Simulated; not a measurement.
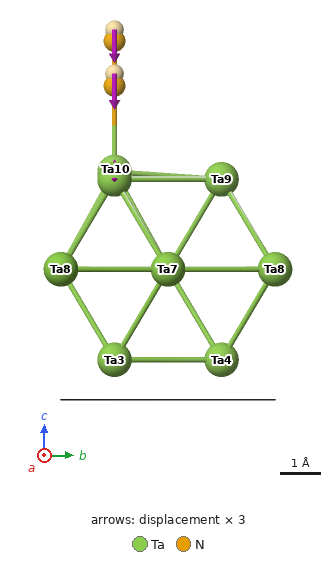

This is a constrained relaxation of a slab of composition Ta6N (cut from the Im-3m phase). The starting structure is drawn faded, the final one solid; purple arrows show the displacements, 3 times their true length.

The picture is a ball-and-stick view of the cell of the calculation, outlined in the plane, without the vacuum, seen along the a axis.

Case: N2 put at a top Ta site. The slab is the (1 1 0) face of Ta with N2 on it. 4 atoms are held fixed.

All numbers below come from an electronic-structure code, DFT PBE+D3(BJ), scalar-relativistic, plane waves, PAW. Settings: plane-wave cutoff 420 eV; k-point mesh 6 × 6 × 1; occupations gaussian; smearing width 0.1 eV; no spin polarisation; dipole correction; atoms relaxed in a fixed cell; force threshold 0.03 eV/Å; at most 70 steps.

### Atoms of which element are displaced furthest, and by how much?

Nitrogen: up to 0.30 Å, against 0.16 Å for tantalum.

### Describe the change and its energy.

After 4 accepted moves (6 points after the start) the energy has fallen by 0.350 eV per cell of the calculation. Largest force component left free by the constraints: 1.9 eV/Å at the start, 0.013 eV/Å at the end. The line search rejected the trial step at point 2 of the run, counted from 0. 1 step only repeated the SCF at the same geometry. The atom that moves furthest is an N atom (0.30 Å along the normal (−c)). By element the largest moves are N 0.30 Å, Ta 0.16 Å. The lattice vectors keep their values. Near-neighbour distances that change, for instance: N–Ta 2.620 → 2.159 Å, Ta–Ta 2.804 → 2.942 Å, Ta–Ta 3.250 → 3.369 Å, N–N 1.100 → 1.123 Å. Among the angles between lasting bonds that change: Ta–Ta–Ta 180.0° → 172.4°, Ta–Ta–Ta 109.8° → 113.2°, Ta–Ta–Ta 70.2° → 73.4°.

Limits of the set-up: the periodic images lie only 5.7 Å apart, so the values are limited by the cell's size.

Cost: the PBE+D3(BJ) relaxation behind this (14 atoms in its input) took 4 min of wall time on 4 threads of Intel Xeon Platinum 8259CL (Skylake/Cascade Lake), with a peak memory of 2.1 GiB. Launch command: `dft run input.yaml --threads 4 --pin off --max-ram 10240MiB --backend cpu --events-out ev --progress --plain --runs-dir out`. The host was shared with other jobs. The program was a development build.
